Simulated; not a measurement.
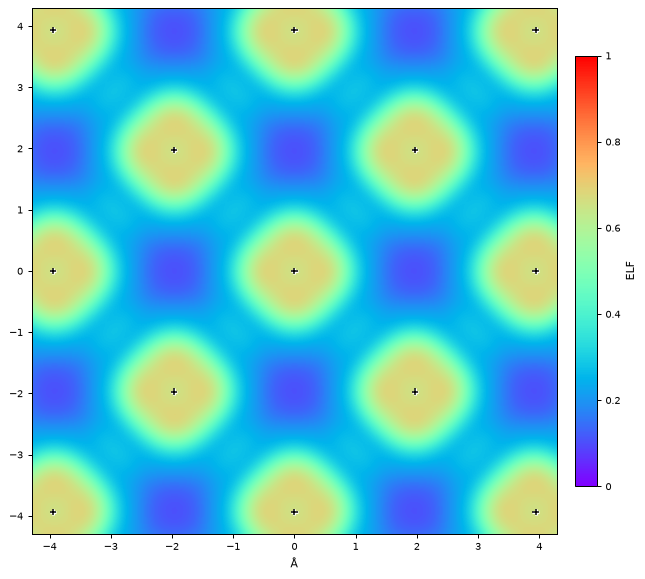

The electron localisation function on a plane through atoms (crosses mark nuclei in the plane).

Theory: DFT r2SCAN, scalar-relativistic, plane waves, PAW.

Candidates:
A. Pt, a = 3.94 Å, b = 3.94 Å, c = 3.94 Å, α = 90.00°, β = 90.00°, γ = 90.00°. Space group Fm-3m.
B. Te3As2, a = 15.03 Å, b = 4.03 Å, c = 10.19 Å, α = 90.00°, β = 93.99°, γ = 90.00°. Space group C2/m.
C. TiO2, a = 8.70 Å, b = 8.70 Å, c = 3.76 Å, α = 90.00°, β = 90.00°, γ = 90.00°. Space group I4/m; a structure from a database of computed crystals, not necessarily the ambient phase; computed without spin polarisation.

Which candidate gave the map?

Candidate A: Pt on the (010) plane of the conventional cell, which holds Pt. Pt–Pt (2.79 Å): the ELF is about 0.30 at the midpoint (no shared electron pair shows on this line).

Cost: 3 timed runs behind this took 14 s to 8.7 min of wall time each, on 2 threads of Arm Neoverse V1 or Intel Xeon Platinum 8488C (Sapphire Rapids). The hosts were shared with other jobs. The program was a development build.
